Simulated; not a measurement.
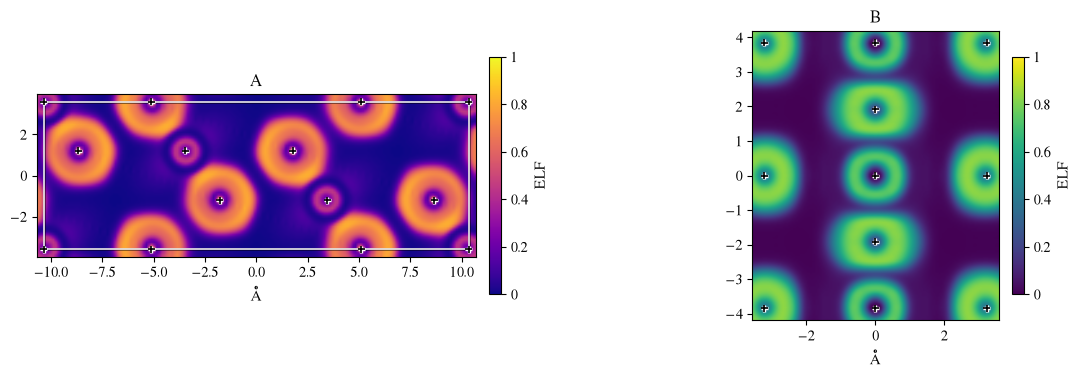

The electron localisation function of 2 systems, each on a plane through atoms (crosses mark nuclei in the plane).

Computed with DFT, LDA, plane waves, PAW.

System 1: MgI₂, the (110) plane of the conventional cell. Space group R-3m; started from the CdCl2 (3R octahedral) bulk prototype, which need not be the ambient phase.

```
CELL_PARAMETERS angstrom
4.15736 0.00000 0.00000
-2.07868 3.60038 0.00000
0.00000 0.00000 20.67703
ATOMIC_POSITIONS crystal
Mg 0.00000 0.00000 0.00000
Mg 0.66667 0.33333 0.33333
Mg 0.33333 0.66667 0.66667
I 0.00000 0.00000 0.25269
I 0.66667 0.33333 0.58602
I 0.33333 0.66667 0.91935
I 0.66667 0.33333 0.08065
I 0.33333 0.66667 0.41398
I 0.00000 0.00000 0.74731
```

System 2: Ta₃O₇F, the (010) plane of the conventional cell. Space group Cmmm; a cell that goes back to a database of computed crystals (as listed there, or changed since), not necessarily the ambient phase; started from the database structure prototype, which need not be the ambient phase; computed pressure about −6 GPa in this cell.

```
Ta O F
1.0
     6.44246    0.00000    0.00000
     0.00000   10.70988    0.00000
     0.00000    0.00000    3.84296
Ta O F
6 14 2
Cartesian
  0.0000 0.0000 0.0000
  3.2212 5.3549 0.0000
  0.0000 3.2344 0.0000
  3.2212 8.5893 0.0000
  0.0000 7.4755 0.0000
  3.2212 2.1206 0.0000
  1.2326 9.1433 0.0000
  4.4538 3.7884 0.0000
  1.2326 1.5665 0.0000
  4.4538 6.9215 0.0000
  0.0000 0.0000 1.9215
  3.2212 5.3549 1.9215
  0.0000 3.3706 1.9215
  3.2212 8.7255 1.9215
  0.0000 7.3393 1.9215
  3.2212 1.9843 1.9215
  1.9887 6.9215 0.0000
  5.2099 1.5665 0.0000
  1.9887 3.7884 0.0000
  5.2099 9.1433 0.0000
  0.0000 5.3549 0.0000
  3.2212 0.0000 0.0000
```

Which map belongs to which system?

Answer. Panel A is system 1, MgI₂: the plane holds Mg and I. Mg–I (2.92 Å): the ELF peaks at about 0.80 in the valence shell of I, 1.4 Å from its nucleus, and falls to about 0.05 next to Mg: an ionic contact with no shared pair. Panel B is system 2, Ta₃O₇F: the plane holds Ta, O and F. Ta–O (1.92 Å): the ELF peaks at about 0.85 in the valence shell of O, 0.6 Å from its nucleus, and drops to about 0.25 between the two atoms; no shared electron pair shows on this line.

Of two timed runs behind this (LDA single point; inputs of 3 to 11 atoms), the shorter took 4.6 s of wall time and the longer 4.9 s, on 2 to 4 threads of Arm Neoverse V2 or Intel Xeon Platinum 8488C (Sapphire Rapids). Launch command of the longer: `dft run input.yaml --threads 4 --pin off --max-ram 7372MiB --backend cpu --events-out ev --progress --plain --runs-dir out`. The hosts were shared with other jobs. The program was a development build.
